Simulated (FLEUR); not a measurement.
# Tl: 7 runs along one coordinate

System: Tl (Im-3m, 1 atom in the cell).
Method: Kohn-Sham DFT of a periodic cell, PBE, all-electron, no spin polarisation (FLEUR MaX-R8.1 (later development tree)).

The 7 runs differ only in the geometry, by an even scaling of the cell at fixed fractional positions. The structure derives from a Materials Project entry.

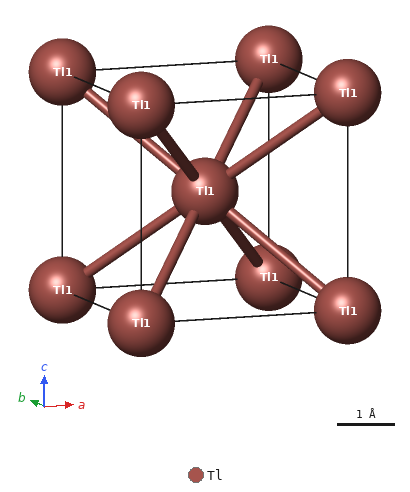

Figure 1. The structure of run 4 (ball-and-stick view of the cell 2 times as large as that of the calculation, set on its symmetry axes, seen slightly off an axis; atoms are numbered from 1 in the order of the input).

**Input of run 4**
```
<?xml version="1.0" encoding="UTF-8" standalone="no"?>
<fleurInput fleurInputVersion="0.39">
   <comment>
      Tl                                                                                                  
   </comment>
   <calculationSetup>
      <cutoffs Kmax="3.8" Gmax="11.8" GmaxXC="11.8" numbands="0"/>
      <scfLoop itmax="60" minDistance="0.00001" maxIterBroyd="15" imix="Anderson" alpha="0.05" precondParam="0.0" spinf="2.0" sdNocoIR="T"/>
      <coreElectrons ctail="T" frcor="F" kcrel="0" coretail_lmax="0"/>
      <xcFunctional name="pbe" relativisticCorrections="F"/>
      <magnetism jspins="1"/>
      <soc l_soc="F" theta="0.0" phi="0.0" spav="F"/>
      <expertModes spex="0" secvar="F"/>
      <geometryOptimization l_f="T" forcealpha="1.0" forcemix="BFGS" epsdisp="0.0005" epsforce="0.0002"/>
      <ldaU l_linMix="F" mixParam="0.05" spinf="1.0"/>
   </calculationSetup>
   <cell>
      <bzIntegration valenceElectrons="19.0" mode="hist" fermiSmearingEnergy="0.00183747">
         <kPointListSelection listName="default-1"/>
         <!-- k-points included here -->
         <xi:include xmlns:xi="http://www.w3.org/2001/XInclude" href="kpts.xml"> </xi:include>
      </bzIntegration>
      <!-- symmetry operations included here -->
      <xi:include xmlns:xi="http://www.w3.org/2001/XInclude" href="sym.xml"> </xi:include>
      <bulkLattice scale="1.0">
         <bravaisMatrix>
            <row-1>   -3.6962951789544594     3.6962951789544594     3.6962951789544594</row-1>
            <row-2>    3.6962951789544594    -3.6962951789544594     3.6962951789544594</row-2>
            <row-3>    3.6962951789544594     3.6962951789544594    -3.6962951789544594</row-3>
         </bravaisMatrix>
      </bulkLattice>
   </cell>
   <atomSpecies>
      <species name="Thallium (Tl)" element="Tl" atomicNumber="81">
         <mtSphere radius="2.66" gridPoints="879" logIncrement="0.015"/>
         <atomicCutoffs lmax="11" lnonsphr="8"/>
         <electronConfig flipSpins="F">
            <coreConfig>(1s1/2) (2s1/2) (2p1/2) (2p3/2) (3s1/2) (3p1/2) (3p3/2) (4s1/2) (3d3/2) (3d5/2) (4p1/2) (4p3/2) (4d3/2) (4d5/2) (4f5/2) (4f7/2) (5s1/2)</coreConfig>
            <valenceConfig>(5p1/2) (5p3/2) (6s1/2) (5d3/2) (5d5/2) (6p1/2) (6p3/2)</valenceConfig>
            <stateOccupation state="(6p1/2)" spinUp="0.166667" spinDown="0.166667"/>
            <stateOccupation state="(6p3/2)" spinUp="0.333333" spinDown="0.333333"/>
         </electronConfig>
         <energyParameters s="6" p="6" d="5" f="5"/>
         <lo type="SCLO" l="1" n="5" eDeriv="0"/>
         <lo type="SCLO" l="1" n="5" eDeriv="1"/>
         <lo type="SCLO" l="0" n="6" eDeriv="2"/>
         <lo type="SCLO" l="2" n="5" eDeriv="2"/>
         <lo type="SCLO" l="3" n="5" eDeriv="2"/>
      </species>
   </atomSpecies>
   <atomGroups>
      <atomGroup species="Thallium (Tl)">
         <relPos label="                   1">.0000000000 .0000000000 .0000000000</relPos>
         <force calculate="T" relaxXYZ="TTT"/>
      </atomGroup>
   </atomGroups>
   <output dos="F" band="F" slice="F">
      <checks vchk="F" cdinf="F"/>
      <bandDOS minEnergy="-.5*Htr" maxEnergy="0.5*Htr" sigma="0.015" storeEVData="T"/>
      <vacuumDOS vacdos="F" integ="F" star="F" nstars="0" locx1="0.0" locy1="0.0" locx2="0.0" locy2="0.0" nstm="0" tworkf="0.0"/>
      <unfoldingBand unfoldBand="F" supercellX="1" supercellY="1" supercellZ="1"/>
      <plotting iplot="0" polar="F">
         <plot TwoD="T" vec1="  1.0  0.0  0.0" vec2="  0.0  1.0  0.0" vec3="  0.0  0.0  1.0" zero="  0.0  0.0  0.0" file="plot"/>
      </plotting>
      <chargeDensitySlicing numkpt="0" minEigenval="0.0" maxEigenval="0.0" nnne="0" pallst="F"/>
      <specialOutput eonly="F"/>
      <moessbauerParams electricFieldGradient="T" isomerShift="T" coreHyperfine="T" valenceHyperfine="T"/>
      <magneticCircularDichroism mcd="F" energyLo="-10.0" energyUp="0.0"/>
   </output>
  <!-- We include the file relax.xml here to enable relaxations (see documentation) -->
  <xi:include xmlns:xi="http://www.w3.org/2001/XInclude" href="relax.xml"> <xi:fallback/> </xi:include>
</fleurInput>
```

Command:
```bash
inpgen -f crystal.txt -profile fastHighL; fleur_MPI
```

Run 6 has the same physical settings and fractional positions; its lattice vectors (Å) are:
```
  -1.981735    1.981735    1.981735
   1.981735   -1.981735    1.981735
   1.981735    1.981735   -1.981735
```

**Results, with one run withheld**

```csv
run,volume per atom (Å³),"free energy per atom, from the lowest run given (meV)"
1,28.138,34.00
2,28.737,21.35
3,29.335,11.82
4,29.934,5.31
5,30.533,1.44
6,31.131,?
7,31.730,0.00
```

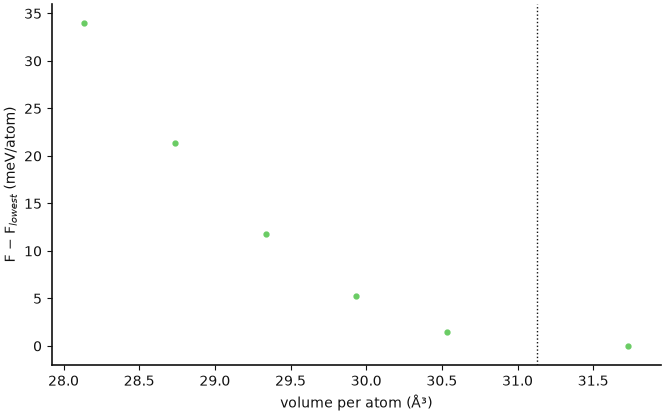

Figure 2. Free energy per atom of the runs given; the dotted line marks run 6.

Estimate the energy of run 6 from the others.

A cubic polynomial in V^(−2/3) (the Birch–Murnaghan form), fitted to the 6 runs given, misses them by at most 0.07 meV per atom. With x = V^(−2/3) − 0.10428 Å⁻², it reads F = 7.6106 + 4440.5 x + 6.3262e+05 x² + 4.7846e+06 x³ (meV per atom). At run 6 it gives −0.29 meV per atom, and the run itself gives −0.18. The fit has its minimum at 31.332 Å³ per atom, where V d²F/dV² gives 26.7 GPa: the bulk modulus at this level, since symmetry fixes the shape and the positions.

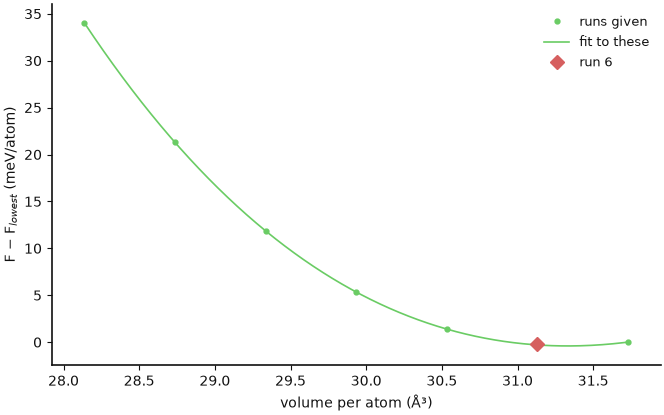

Figure 3. The fit and the withheld run.

**Output (run 6)**
```
Welcome to FLEUR        (www.flapw.de)
      MaX-Release 8.1          (www.max-centre.eu)

 ========== k-point set info ==========
 Selected k-point list: default-1
 k-point list type: mesh
 10 x 10 x 10
 Number of k points: 47

 ------------Calculation Setup---------------------------
 Number of MPI-tasks      :            1
 Number of PE/node        :            1
 Number of OMP-threads    :            1
 Most efficient MPI parallelization for:
           1          47
 Additional eigenvalue parallelization possible
 Number of basis functions:          239
 Approximate size of matrices (H+S) per k-point:         0.001 GB
 --------------------------------------------------------

 Iteration:     1   Distance:       9.81692396 me/bohr^3

 Iteration:     2   Distance:       9.22092726 me/bohr^3

 Iteration:     3   Distance:       3.25234452 me/bohr^3

 Iteration:     4   Distance:       0.26515724 me/bohr^3

 Iteration:     5   Distance:       0.28011186 me/bohr^3

 Iteration:     6   Distance:       0.04902341 me/bohr^3

 Iteration:     7   Distance:       0.00515046 me/bohr^3

 Iteration:     8   Distance:       0.00312703 me/bohr^3

 Iteration:     9   Distance:       0.00041057 me/bohr^3

 Iteration:    10   Distance:       0.00010959 me/bohr^3

 Iteration:    11   Distance:       0.00001912 me/bohr^3

 Iteration:    12   Distance:       0.00000248 me/bohr^3

 ********************************************************************
 Run finished successfully
 Stop message:
   all done
 ********************************************************************
```

Notes: Spin–orbit coupling is left out, which matters for Tl.

Wall-clock times: PBE equation of state (6 runs), 12 to 14 s each; PBE single point, 23 s. They ran on one thread of Arm Neoverse V1. This isn't a like-for-like benchmark. The hosts were shared, so the times are rough.
